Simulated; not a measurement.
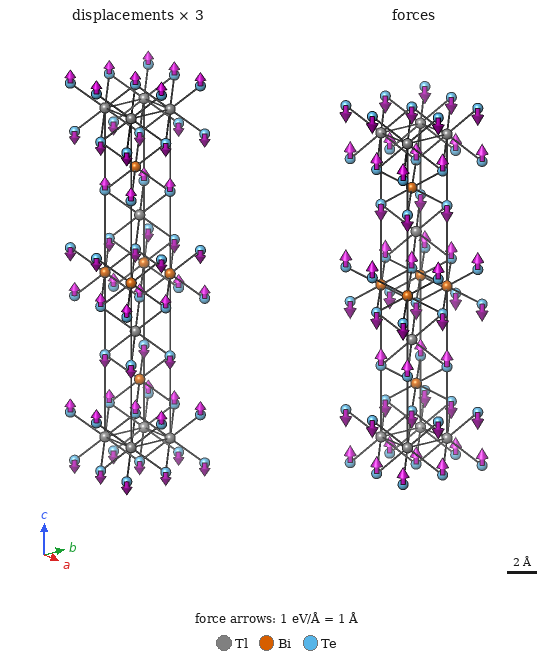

Left: a symmetric starting cell of TlBiTe₂, with purple arrows for the displacements applied to it (without the part that the change of the cell carries along). Right: the displaced structure with the computed forces. Besides, the cell is strained by −7.6 % along c and +1.4 % across it (volume −4.9 %). The picture is a ball-and-stick view of the conventional cell (3 times the calculation's cell), seen slightly off an axis. Lengths and directions refer to the drawn axes.

All numbers below come from DFT PBEsol, scalar-relativistic, plane waves, PAW. (plane-wave cutoff 420 eV; k-point mesh 9 × 9 × 9; occupations gaussian; smearing width 0.05 eV; no spin polarisation)

Describe the distortion and the response.

Answer. The Te atoms are displaced by 0.33 Å relative to the cell. No relaxation follows. The starting cell wasn't computed here and needn't be at equilibrium, so the pressure needn't be due to the change alone. The pressure is 3.8 GPa (not all of it need come from the change, since the unchanged cell can be under pressure at this level too). The principal stresses (compression positive) are 4.7 GPa along c and 3.3 GPa across it. The largest forces, 1.3 eV/Å, act on 2 Te atoms of the calculation's cell. The forces point straight back along the displacements (cosine −1.00). Some distances before and after: Bi–Te 3.247 → 3.023 Å, Te–Tl 3.247 → 3.386 Å. The space group stays R-3m (No. 166).

Run time: the PBEsol single point behind this (4 atoms in its input) needed 22 s of wall time on one thread (processor not recorded). Launch command: `dft run input.yaml --threads 1 --pin off --max-ram 1331MiB --backend cpu --events-out ev --progress --plain --runs-dir out`. The program was a development build.
